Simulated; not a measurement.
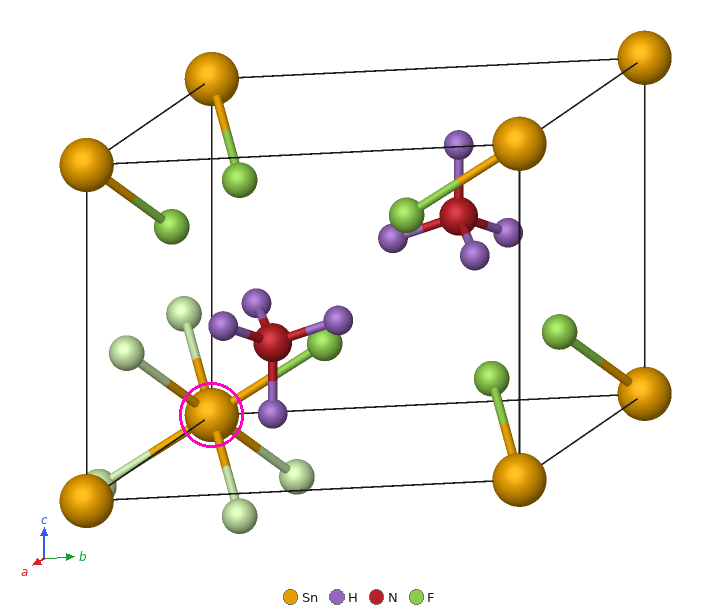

An orthographic ball-and-stick view of the structure, slightly off an axis. The box is the conventional unit cell; atoms on or close to its faces, edges and corners are drawn wherever they repeat. The neighbours of the ringed atom that lie outside the box are added in fainter colours.

The composition is SnH8N2F6.

**Describe the environment of the H atoms.**

One N.

**One atom is circled. What is it, and what surrounds it?**

It is the only tin atom in the cell, bonded to six F in an octahedral arrangement.

**Describe the bonded network.**

The bonds build separate SnF6 and H4N groups.

Provenance: a structure listed in the Materials Project. Earlier steps of the study may have refined or changed the cell and positions. An electronic-structure calculation with the program was run on it.

Cost: the run behind this (17 atoms in its input) took 10 s of wall time on one thread of Arm Neoverse V2. The host was shared, and the program was a development build.
